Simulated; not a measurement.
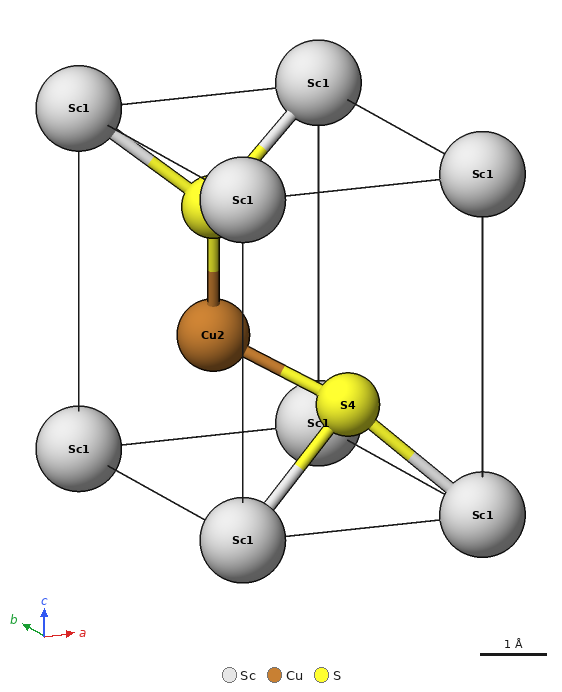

Reference structure: crystalline ScCuS₂ (set up in P3m1). Style: ball-and-stick. Shown: the cell of the calculation, from a free direction.

The calculation used DFT r2SCAN, scalar-relativistic, plane waves, PAW. Set-up: plane-wave cutoff 500 eV; k-point mesh 9 × 9 × 6; occupations gaussian; smearing width 0.02 eV; no spin polarisation.

The variant: The volume is changed by +3.0 %. The cell's shape and the atoms are relaxed at that volume.

Input
```yaml
crystal:
  lattice:
    - [3.7707217923, 0.0, 0.0]
    - [-1.8853608961, 3.2655408628, 0.0]
    - [0.0, 0.0, 6.0572617187]
  atoms:
    - { symbol: Sc, position: [0.0, 0.0, 0.0022806045] }
    - { symbol: Cu, position: [0.3333333333, 0.6666666667, 0.4012137834] }
    - { symbol: S, position: [0.3333333333, 0.6666666667, 0.7779600482] }
    - { symbol: S, position: [0.6666666667, 0.3333333333, 0.2613455639] }
basis:
  ecutwfc: 500
kpoints:
  mp_grid: { grid: [9, 9, 6] }
hamiltonian:
  xc: r2scan
scf:
  occupations: { method: gaussian, width: 0.02 }
output:
  forces: true
  stress: true
  eigenvalues: true
relax:
  adjacent_minimum: "off"
  f_tol: 0.01
  max_steps: 30
  cell: { stress_tol: 0.1, fix: [volume] }
```

Run as
```bash
dft run input.yaml --threads 1 --pin off --max-ram 2560MiB --backend cpu --events-out ev --progress --plain --runs-dir out
```

Question: What does the calculation give for the changed structure?

Answer: The volume changes by +3.0 %, with a = b 3.734 → 3.770 Å (+1.0 %), c 5.998 → 6.060 Å (+1.0 %). The atom that moves furthest relative to the cell is S4 (0.009 Å along −c). Largest moves by element: S 0.009 Å, Cu 0.005 Å, Sc 0.005 Å. Among the bonded contacts that change: Cu–S 2.313 → 2.341 Å, Cu–S 2.260 → 2.286 Å, S–Sc 2.657 → 2.681 Å, S–Sc 2.541 → 2.559 Å. The space group stays P3m1 (No. 156). Energy change: +4.4 meV per atom. The pressure goes from 0.0 to −2.5 GPa.

Wall-clock times with 4 atoms in the input: r2SCAN fixed-volume relaxation, 1.9 min; r2SCAN cell relaxation, 3 min. They ran on one thread of Arm Neoverse V2. Each time covers all that its run computed. The hosts were shared, so the times are rough. The program was a development build.
